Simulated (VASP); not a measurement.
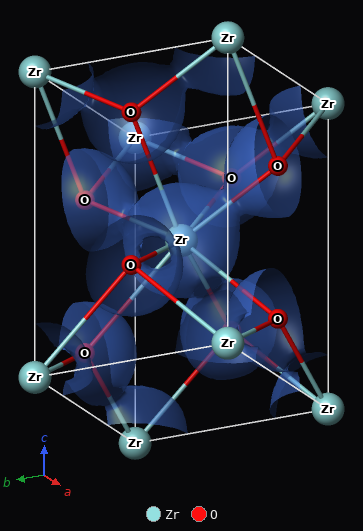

Figure. ZrO2. Isosurface of the valence charge density (pseudo) at 0.6 e/Å³ (blue), seen at an oblique angle. Sticks mark near contacts.

Space group P4₂/nmc; a cell that goes back to a database of computed crystals (as listed there, or changed since), not necessarily the ambient phase; started from the database structure prototype, which need not be the ambient phase; changed on purpose from its base cell (uniaxial z strain +3.0%).

All numbers below come from VASP, DFT, PBE, plane waves, PAW.

Core electrons are frozen (PAW), and the valence fields are smoothed inside the atomic spheres.

### What does this surface tell about the bonding?

At this value the density is joined into sheets; it holds about 80 % of the electrons treated as valence. It bridges the sampled Zr–O (2.07 Å) contacts, where the density stays above the isovalue. On the grid the lowest density along these lines, outside the cores, is 0.72 e/Å³ (Zr–O, 2.07 Å).

### Does the calculation make it a metal, or give it a gap?

It is gapped, with a Kohn–Sham gap of 4.1 eV at the computed k-points, an upper bound to the gap of this method.

Cost: the PBE single point behind this (6 atoms in its input) needed 96 s of wall time on one MPI rank of Intel Xeon Platinum 8488C. Command: `mpirun -np 1 vasp_std`. The host was shared with other jobs, which can slow a run.
